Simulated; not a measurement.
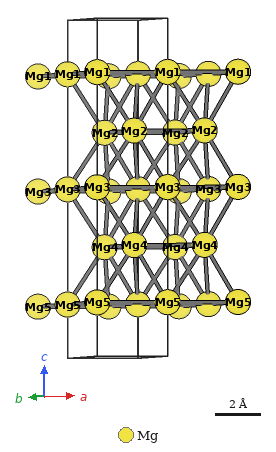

This is the input geometry for a relaxation of crystalline Mg (set up in P-6m2) (coarse preliminary run). The picture is a ball-and-stick view of the cell of the calculation, repeated 2 × 2 × 1 with one cell outlined, seen from a free direction.

Case: 2 of 2 Li taken out, relaxed.

These are results of DFT PBE, scalar-relativistic, plane waves, PAW, not measurements.

The input:
```yaml
crystal:
  lattice:
    - [3.1844317328, 0.0, 0.0]
    - [-1.5922158664, 2.7577987773, 0.0]
    - [0.0, 0.0, 15.230707159]
  atoms:
    - { symbol: Mg, position: [0.0, 0.0, 0.8405915368] }
    - { symbol: Mg, position: [0.6666666667, 0.3333333333, 0.6693208084] }
    - { symbol: Mg, position: [0.0, 0.0, 0.5] }
    - { symbol: Mg, position: [0.6666666667, 0.3333333333, 0.3306791916] }
    - { symbol: Mg, position: [0.0, 0.0, 0.1594084632] }
basis:
  ecutwfc: 420
kpoints:
  mp_grid: { grid: [6, 6, 2] }
hamiltonian:
  xc: pbe
scf:
  occupations: { method: gaussian, width: 0.1 }
output:
  forces: true
  stress: true
  eigenvalues: true
relax:
  adjacent_minimum: "off"
  f_tol: 0.0325
  max_steps: 70
  cell: { stress_tol: 0.24 }
```

Launched with:
```bash
dft run input.yaml --threads 2 --pin off --max-ram 5120MiB --backend cpu --events-out ev --progress --plain --runs-dir out
```

Q: Predict the outcome.

A: Over 7 accepted moves (10 points after the start) the energy falls by 0.236 eV per cell of the calculation. The largest force component goes from 0.21 to 0.0025 eV/Å. Pressure: −0.23 GPa at the start and −0.02 GPa at the end. The line search rejected the trial steps at points 6, 8 of the run, counted from 0. At 1 point the geometry stayed and the basis and grid were re-selected for the new cell (energy shift of 0.3 meV per cell of the calculation at most each time). The largest moves relative to the cell, 0.62 Å, are those of Mg1 and Mg5. Mg1 goes along +c. The volume changes by −11.7 %, with a = b 3.184 → 3.166 Å (−0.6 %), c 15.231 → 13.616 Å (−10.6 %). Near-neighbour distances that change, for instance: Mg1–Mg5 4.856 → 3.105 Å, Mg1–Mg2 3.191 → 3.227 Å, Mg1–Mg1 3.184 → 3.166 Å, Mg2–Mg3 3.167 → 3.174 Å. New near contacts form: Mg1–Mg5 (4.86 → 3.11 Å). The space group stays P-6m2 (No. 187).

The end point in the same view:

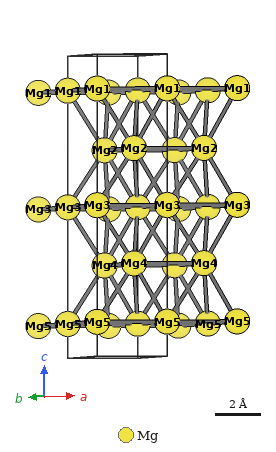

The PBE cell relaxation behind this (5 atoms in its input) took 14 s of wall time on 2 threads of AMD EPYC 9R14 (Zen 4), with a peak memory of 0.4 GiB. The host was shared with other jobs. The program was a development build.
